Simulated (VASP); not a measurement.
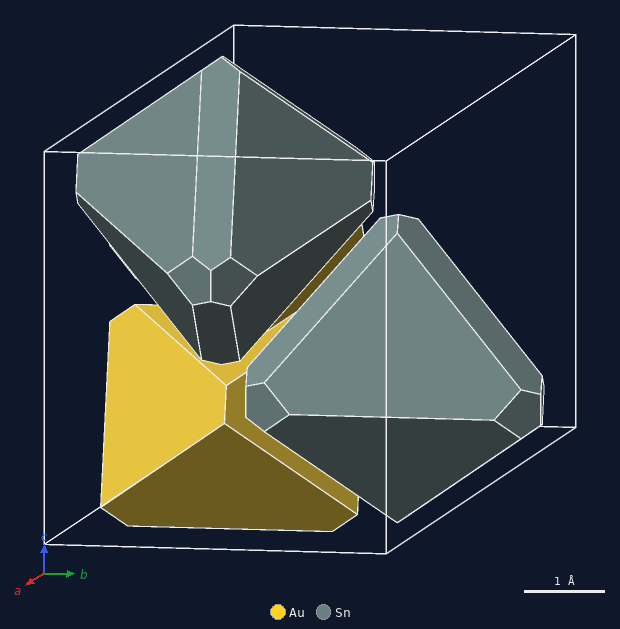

Computed Voronoi cells of the atoms in the unit cell of SnAu (space group P6_3/mmc (No. 194), a = 4.314 Å, b = 4.314 Å, c = 5.512 Å, α = 90.00°, β = 90.00°, γ = 120.00°), coloured by the element inside, shrunk a little to part them. Origin: an entry of the Crystallography Open Database, as set up for an electronic-structure calculation.

| site | Wyckoff | x | y | z |
| --- | --- | --- | --- | --- |
| Au | 2a | 0.0000 | 0.0000 | 0.5000 |
| Sn | 2c | 0.6667 | 0.3333 | 0.7500 |

### Rank the elements by the mean volume of their Voronoi cells.

Sn: 24.5 Å³ per atom, 55 % of the volume; Au: 19.9 Å³ per atom, 45 % of the volume. The partition uses no radii, so it reflects positions alone and not ionic sizes.

The PBE single point behind this (4 atoms in its input) took 38 s of wall time on one MPI rank of Intel Xeon Platinum 8488C (Sapphire Rapids). Launch command: `mpirun -np 1 vasp_std > vasp.out`. The host was shared, so the time is rough.
